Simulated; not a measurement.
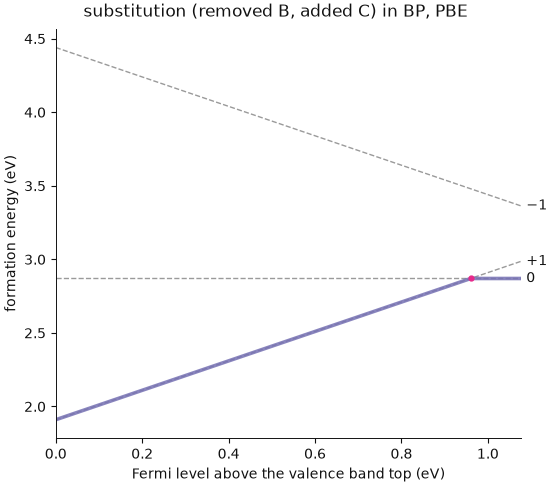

Figure. Formation energy of each charge state against the Fermi level for substitution (removed B, added C) in BP. The thick line follows the lowest charge state; the axis spans the host's computed gap.

The stable charge changes at 0.96 eV (+1/0) above the valence band top. Of the charges run, the lowest is +1 at the valence band top, +1 at mid-gap and 0 at the conduction band bottom, 1.08 eV higher. With the Fermi level at mid-gap the formation energy is 2.4 eV against the elements' standard states.

How it was computed, with an electronic-structure code: charge states of a point defect in a periodic supercell, each relaxed, energies over the elements' standard states with the Fermi level at the host's valence band top, point-charge and potential alignment terms added, no band filling term, levels over that top; plane waves with PAW datasets; energies extrapolated to zero smearing. Level: PBE, allowed.

host atoms in supercell 48; wave cutoff 420 eV; k mesh 2×2×2; occupations Gaussian; smearing width 0.01 eV; k shift (0.5, 0.5, 0.5) (mesh steps); start displacement 0 Å; defect kind substitution; removed element B; added element C; defect place (0.6667, 0.3333, 0.5004) (fraction of the host cell vector); host gap 1.076 eV; static dielectric xx yy zz (9.03, 9.03, 9.56).

Cell as given: a = 3.200 Å, b = 3.200 Å, c = 5.306 Å, α = 90.00°, β = 90.00°, γ = 120.00°; 4 atoms.

Keep in mind: a crossing between the sampled k points may be missed; bands overlap; charged cell in a neutralising background; coarse k mesh; narrow smearing for a metal; small supercell; starting moments lost; symmetry that the supercell leaves at the site kept.

Wall time of the runs with 48 atoms in the input: PBE single point, 6.1 s; PBE relaxation (3 runs), 30 to 85 s each. They ran on 4 threads of Arm Neoverse V1. Launch command: `dft run input.yaml --threads 4 --pin off --max-ram 6144MiB --backend cpu --events-out ev --progress --plain --runs-dir out`. The times give a sense of scale, and aren't a controlled comparison. The machines were shared with other jobs. The program was a development build.
